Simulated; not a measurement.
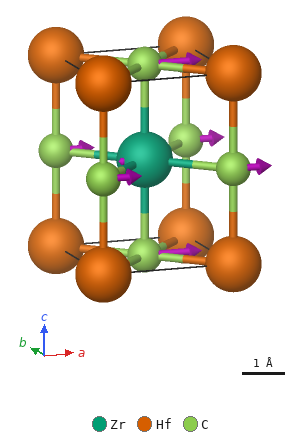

One vibrational mode of solid HfZrC₂ at the zone centre. The purple arrows are the displacements of the atoms (eigenvector over the root of the mass), of arbitrary overall length and sign. The picture is a ball-and-stick view of the cell of the calculation, seen slightly off an axis.

Level of theory: DFT PBE, scalar-relativistic, plane waves, PAW. Settings: plane-wave cutoff 420 eV; k-point mesh 14 × 14 × 10; occupations fermi dirac; smearing width 0.15 eV; no spin polarisation.

The frequencies depend somewhat on the k-mesh and the smearing.

**What mode is this, and where does it lie in the spectrum?**

This is the E_u mode (doubly degenerate; one member of the set is drawn) at 423 cm⁻¹, optical level 3 of 6, counted from below, infrared-active by symmetry. The Hf atoms hardly move; the C (1c) and C (1b) sublattices move against the Zr sublattice, along a; the kinetic energy is shared as C 91 %, Zr 7 %, Hf 2 %. In this calculation the crystal has no gap, so free carriers would screen its infrared response.

The PBE phonon run behind this needed 13 min (wall time) on one thread of Arm Neoverse V1, with a peak memory of 1.8 GiB. Command: `dft run input.yaml --threads 1 --pin off --max-ram 2560MiB --backend cpu --events-out ev --progress --plain --runs-dir out`. The host was shared with other jobs. The program was a development build.
